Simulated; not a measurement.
# Ni2Si: a changed input and its effect

System: Ni2Si (P6₃mc, 6 atoms in the cell).
Method of run A: DFT PBEsol, scalar-relativistic, plane waves, PAW, no spin polarisation.

The structure derives from an entry of the Crystallography Open Database. Text and figures count atoms from 1; the logs count them from 0 in places.

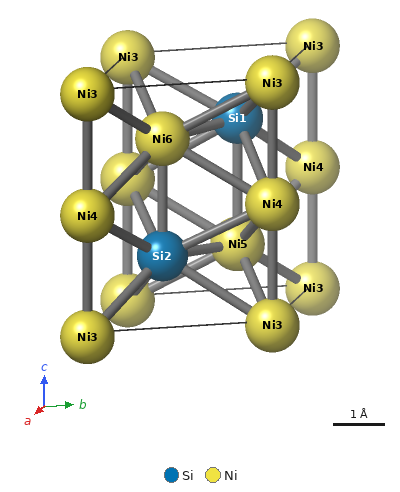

The structure (ball-and-stick view of the cell of the calculation, seen slightly off an axis; atoms are numbered from 1 in the order of the input).

**Input file, run A**
```yaml
crystal:
  lattice:
    - [3.8684636537, 0.0, 0.0]
    - [-1.9342318269, 3.3501877977, 0.0]
    - [0.0, 0.0, 4.9169852589]
  atoms:
    - { symbol: Si, position: [0.3333333333, 0.6666666667, 0.75] }
    - { symbol: Si, position: [0.6666666667, 0.3333333333, 0.25] }
    - { symbol: Ni, position: [0.0, 0.0, -0.0177954571] }
    - { symbol: Ni, position: [0.0, 0.0, 0.4822045429] }
    - { symbol: Ni, position: [0.3333333333, 0.6666666667, 0.2322045429] }
    - { symbol: Ni, position: [0.6666666667, 0.3333333333, 0.7322045429] }
basis:
  ecutwfc: 420
kpoints:
  mp_grid: { grid: [12, 12, 10] }
hamiltonian:
  xc: pbesol
scf:
  occupations: { method: gaussian, width: 0.15 }
output:
  forces: true
  stress: true
  eigenvalues: true
```

Command:
```bash
dft run input.yaml --threads 1 --pin off --max-ram 2560MiB --backend cpu --events-out ev --progress --plain --runs-dir out
```

Hardware: 1 thread of Arm Neoverse V2, 24 GiB of memory available, shared host.

**Output, shortened to warnings, some set-up lines, iterations and results (run A)**
```
Basis set: ecut = 420 eV, 1253 PW (Γ), exchange–correlation on 54×54×72 points (8 copies of the dense FFT grid, shifted against one another)
Symmetry: 12 space group operations
k-points: 114 of 1440 (time reversal used)
Initial density: superposition of atomic densities (neutral atoms: chi_scale 0, normalization atom), corrected by the library's trained network
[...]
SCF iter   1: F=—  HF=-24466.370998 eV  |F-HF|=—  |Δ(HF+E_count)|=         —  Δρ=2.09e-2  dr2=1.46e-1  ethr=1.77e-3  ⟨swp⟩=5.8  Hψ=19885  notcnv=0
SCF iter   2: F=—  HF=-24466.347341 eV  |F-HF|=—  |Δ(HF+E_count)|=   2.37e-2  Δρ=4.71e-3  dr2=8.00e-3  ethr=1.82e-4  ⟨swp⟩=2.4  Hψ=9947  notcnv=0  defer=227
SCF iter   3: F=—  HF=-24466.346073 eV  |F-HF|=—  |Δ(HF+E_count)|=   1.27e-3  Δρ=1.60e-3  dr2=1.12e-3  ethr=1.00e-5  ⟨swp⟩=1.6  Hψ=5757  notcnv=0  defer=227
SCF iter   4: F=—  HF=-24466.345765 eV  |F-HF|=—  |Δ(HF+E_count)|=   3.08e-4  Δρ=3.98e-4  dr2=9.12e-5  ethr=1.40e-6  ⟨swp⟩=2.0  Hψ=7693  notcnv=0  defer=227
SCF iter   5: F=—  HF=-24466.345762 eV  |F-HF|=—  |Δ(HF+E_count)|=   2.34e-6  Δρ=1.27e-4  dr2=1.09e-5  ethr=1.14e-7  ⟨swp⟩=2.0  Hψ=6556  notcnv=0  defer=227
SCF iter   6: F=—  HF=-24466.345760 eV  |F-HF|=—  |Δ(HF+E_count)|=   1.83e-6  Δρ=4.24e-5  dr2=6.91e-7  ethr=1.36e-8  ⟨swp⟩=2.0  Hψ=7924  notcnv=0  defer=227
SCF iter   7: F=-24466.345760 eV  HF=-24466.345760 eV  |F-HF|=4.62e-8  |Δ(HF+E_count)|=   1.40e-7  Δρ=1.18e-5  dr2=5.32e-8  ethr=1.25e-10  ⟨swp⟩=9.1  Hψ=24838  notcnv=0
SCF 1 converged in 7 iterations: F = -24466.345760 eV  dr2 = 5.32e-8
SCF converged after 7 iterations
Free energy (F): -24466.345760 eV
Harris-Foulkes:  -24466.345760 eV  (|F-HF|=4.62e-8)
Internal energy: -24466.306131 eV  (E = F + TS)
E sigma→0 (E₀):  -24466.325946 eV
Entropy (-TS):   -0.039630 eV (-6.605 meV/atom)
Fermi energy:    17.651829 eV
--- Per-component energies (eV) ---
  E_band       = -1107.274102
  E_kinetic    = 1233.267209
  E_local      = -15778.978222  (includes V_loc(G=0)·N_el)
  E_nonlocal   = 2601.528072
  E_hartree    = 6745.765608
  E_xc         = -455.418861
  E_vxc        = -541.837276  (∫ρ·V_xc dr)
  E_paw        = -7384.974184  (= ΣΔE_a)
  E_vpaw       = -2112.790698  (= ΣTr[D̂ρ^β])
  E_aug_tail   = 0.001924  (compensation charges beyond the density's cutoff)
  E_ewald      = -11428.349954
  E_core_change = 0.852277  (= ΣΔE_core)
  E_smearing   = -0.039630  (= −TS)
  E_closure    = -0.000000  (closes the sum)
  Σ components = -24466.345760   (vs F -24466.345760, Δ=0.00e0)
--- Forces (eV/Å), atoms counted from 1 ---
  atom   1  Si    -0.00000000     0.00000000    -0.24505725
  atom   2  Si     0.00000000    -0.00000000    -0.24505725
  atom   3  Ni     0.00000000    -0.00000000     0.12014318
  atom   4  Ni    -0.00000000     0.00000000     0.12014318
  atom   5  Ni    -0.00000000     0.00000000     0.12491704
  atom   6  Ni     0.00000000    -0.00000000     0.12491704
  max |Σ_I F_I| component: 5.95e-6 eV/Å
--- Stress (GPa, compression-positive) ---
        0.032980       0.000000       0.000000
       -0.000000       0.032980       0.000000
        0.000000       0.000000       1.089749
  P = ⅓ Tr σ = 0.3852 GPa (3.852 kbar)
```

The input of run B differs as follows (lines with − go, lines with + come):
```diff
-  mp_grid: { grid: [12, 12, 10] }
+  mp_grid: { grid: [4, 4, 3] }
-  xc: pbesol
+  xc: r2scan
```

What does this change do to the results?

The total energies belong to different methods, so their difference says nothing on which is more stable or more accurate. The pressure goes from 0.39 to 1.15 GPa. The largest force goes from 0.245 to 0.268 eV/Å. The functional changes from PBEsol to r2SCAN. The SCF takes 10 iterations against 7. The irreducible k-points go from 114 to 8. On the same kind of shared host run B took about 0.19 times as long.

**Output, shortened to warnings, some set-up lines, iterations and results (run B)**
```
Warning: basis.ecutwfc = 420 eV is below the records' recommended 500 eV, and the density's cutoff is lower with it unless basis.ecutrho_ratio is high enough to keep the records' density cutoff: compare with a run at a higher cutoff
Basis set: ecut = 420 eV, 1253 PW (Γ), exchange–correlation on 108×108×144 points (64 copies of the dense FFT grid, shifted against one another)
Symmetry: 12 space group operations
k-points: 8 of 48 (time reversal used)
Initial density: superposition of atomic densities (neutral atoms: chi_scale 0, normalization atom), corrected by the library's trained network
[...]
SCF iter   1: F=—  HF=-24661.852666 eV  |F-HF|=—  |Δ(HF+E_count)|=         —  Δρ=3.06e-2  dr2=4.79e-1  dr2_τ=2.10e-1  ethr=1.77e-3  ⟨swp⟩=5.8  Hψ=1381  notcnv=0
SCF iter   2: F=—  HF=-24662.109566 eV  |F-HF|=—  |Δ(HF+E_count)|=   2.57e-1  Δρ=3.07e-2  dr2=4.04e-1  dr2_τ=3.85e-3  ethr=5.99e-4  ⟨swp⟩=2.1  Hψ=690  notcnv=0  defer=16
SCF iter   3: F=—  HF=-24662.083864 eV  |F-HF|=—  |Δ(HF+E_count)|=   2.57e-2  Δρ=2.08e-2  dr2=2.12e-1  dr2_τ=7.85e-4  ethr=5.05e-4  ⟨swp⟩=2.0  Hψ=537  notcnv=0  defer=16
SCF iter   4: F=—  HF=-24662.069987 eV  |F-HF|=—  |Δ(HF+E_count)|=   1.39e-2  Δρ=7.48e-3  dr2=3.09e-2  dr2_τ=2.07e-4  ethr=2.65e-4  ⟨swp⟩=1.8  Hψ=450  notcnv=0  defer=16
SCF iter   5: F=—  HF=-24662.066158 eV  |F-HF|=—  |Δ(HF+E_count)|=   3.83e-3  Δρ=2.15e-3  dr2=1.51e-3  dr2_τ=2.82e-5  ethr=3.86e-5  ⟨swp⟩=2.5  Hψ=531  notcnv=0  defer=8
SCF iter   6: F=—  HF=-24662.066350 eV  |F-HF|=—  |Δ(HF+E_count)|=   1.93e-4  Δρ=7.53e-4  dr2=1.82e-4  dr2_τ=5.11e-6  ethr=1.89e-6  ⟨swp⟩=2.0  Hψ=555  notcnv=0  defer=8
SCF iter   7: F=—  HF=-24662.066350 eV  |F-HF|=—  |Δ(HF+E_count)|=   2.23e-8  Δρ=8.69e-4  dr2=2.77e-4  dr2_τ=1.55e-6  ethr=2.28e-7  ⟨swp⟩=2.0  Hψ=586  notcnv=0  defer=8
SCF iter   8: F=—  HF=-24662.066359 eV  |F-HF|=—  |Δ(HF+E_count)|=   8.80e-6  Δρ=1.52e-4  dr2=6.36e-6  dr2_τ=7.88e-8  ethr=2.28e-7  ⟨swp⟩=2.4  Hψ=512  notcnv=0  defer=8
SCF iter   9: F=—  HF=-24662.066363 eV  |F-HF|=—  |Δ(HF+E_count)|=   4.25e-6  Δρ=4.18e-5  dr2=5.85e-7  dr2_τ=4.95e-9  ethr=7.95e-9  ⟨swp⟩=2.4  Hψ=614  notcnv=0  defer=8
SCF iter  10: F=-24662.066363 eV  HF=-24662.066363 eV  |F-HF|=2.31e-8  |Δ(HF+E_count)|=   1.12e-8  Δρ=7.89e-6  dr2=2.64e-8  dr2_τ=2.69e-10  ethr=1.25e-10  ⟨swp⟩=6.9  Hψ=1683  …
SCF 1 converged in 10 iterations: F = -24662.066363 eV  dr2 = 2.64e-8
SCF converged after 10 iterations
Free energy (F): -24662.066363 eV
Harris-Foulkes:  -24662.066363 eV  (|F-HF|=2.31e-8)
Internal energy: -24662.004445 eV  (E = F + TS)
E sigma→0 (E₀):  -24662.035404 eV
Entropy (-TS):   -0.061918 eV (-10.320 meV/atom)
Fermi energy:    17.596239 eV
--- Per-component energies (eV) ---
  E_band       = -1203.024533
  E_kinetic    = 1231.053702
  E_local      = -15809.601974  (includes V_loc(G=0)·N_el)
  E_nonlocal   = 2613.035000
  E_hartree    = 6781.070296
  E_xc         = -425.069652
  E_vxc        = -579.309672  (∫ρ·V_xc dr)
  E_paw        = -7622.790761  (= ΣΔE_a)
  E_vpaw       = -2260.428036  (= ΣTr[D̂ρ^β])
  E_aug_tail   = 0.002036  (compensation charges beyond the density's cutoff)
  E_vtau       = 40.085708  (kinetic-family band-sum trace: ∫τ·v_τ [+ j·A + Jᵃ·Aᵃ] dr)
  E_ewald      = -11428.349954
  E_core_change = -1.353140  (= ΣΔE_core)
  E_smearing   = -0.061918  (= −TS)
  E_closure    = 0.000000  (closes the sum)
  Σ components = -24662.066363   (vs F -24662.066363, Δ=0.00e0)
--- Forces (eV/Å), atoms counted from 1 ---
  atom   1  Si    -0.00000000     0.00000000    -0.26824803
  atom   2  Si     0.00000000    -0.00000000    -0.26824803
  atom   3  Ni     0.00000000    -0.00000000     0.13433326
  atom   4  Ni    -0.00000000     0.00000000     0.13433326
  atom   5  Ni    -0.00000000     0.00000000     0.13390903
  atom   6  Ni     0.00000000    -0.00000000     0.13390903
  max |Σ_I F_I| component: 1.15e-5 eV/Å
--- Stress (GPa, compression-positive) ---
        0.827562      -0.000000      -0.000000
       -0.000000       0.827562       0.000000
        0.000000       0.000000       1.809140
  P = ⅓ Tr σ = 1.1548 GPa (11.548 kbar)
```

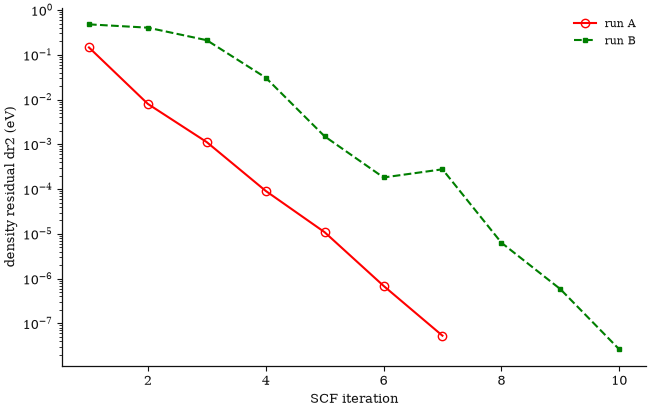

Convergence of the two runs: density residual dr2 against the SCF iteration. Run A takes 7 iterations in all, and run B takes 10.

**The two runs side by side**

| quantity | run A | run B |
| --- | --- | --- |
| outcome | converged | converged |
| free energy per atom (eV) | −4077.7243 | −4110.3444 |
| energy per atom, smearing taken to zero (eV) | −4077.7210 | −4110.3392 |
| gap on the mesh (eV) | 0.00 | 0.00 |
| pressure (GPa) | 0.39 | 1.15 |
| largest force (eV/Å) | 0.245 | 0.268 |
| SCF iterations | 7 | 10 |
| irreducible k-points | 114 | 8 |
| plane waves at Γ | 1253 | 1253 |
| wall time (shared host) | 26 s | 5 s |

For both runs: The run has no spin polarisation, so a magnetic state may lie lower. For run B: These settings are looser than, or depart from, a standard set-up, so the numbers are not reference values for this system. Warnings: the cutoff is below the recommended one.
